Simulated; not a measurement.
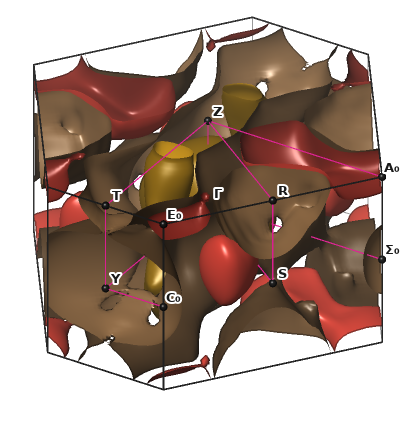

A computed Fermi surface in the first Brillouin zone. Each colour is one band. The brighter face of a sheet looks towards empty states.

Q: Which lattice has this zone with these labels?

A: Base-centred orthorhombic.

Q: What do the sheets look like?

A: The yellow sheet: one hole pocket centred at Γ (5.6 % of the zone) and two open hole tubes parallel to Γ–Z.
The brown sheet: a multiply connected open sheet, with filled and empty regions both running through the repeated zones in all directions (the band is filled at S and empty at Γ, Y, T, Z and R).
The red sheet: two electron pockets on the Z–A₀ line (each 2.8 % of the zone) and four electron pockets away from the named points and lines (each 0.64 % of the zone).
A pocket cut by a face of the zone is counted once with the part on the opposite face.
The shape of the surface of the brown sheet changes its kind within 0.04 eV of this level, so small parts may appear, vanish, join or separate.

The surface was computed for TiNb (space group Cmmm, No. 65); other compounds with the same structure and electron count can look alike.

Method: DFT PBE, scalar-relativistic, plane waves, PAW; levels and slopes on a dense k mesh at the converged density. No spin polarisation. The levels come from a k mesh of 22×22×14 points. Unrelaxed database geometry. The cell comes from a database of computed structures, not from a measurement.

Spin-orbit coupling is left out; with Nb it can split, shift or remove sheets. A magnetic state wasn't tried and may lie lower. The mesh is coarse (steps of 0.11 Å⁻¹). Necks and pockets thinner than about two mesh steps aren't resolved, so separate pockets may in truth be joined.

The run behind this (2 atoms in its input) took 30 s of wall time on one thread of Arm Neoverse V2, with a peak memory of 0.58 GiB. Command: `dft run input.yaml --threads 1 --pin off --max-ram 3072MiB --backend cpu --events-out ev --progress --plain --runs-dir out`. The host was shared, and the program was a development build.
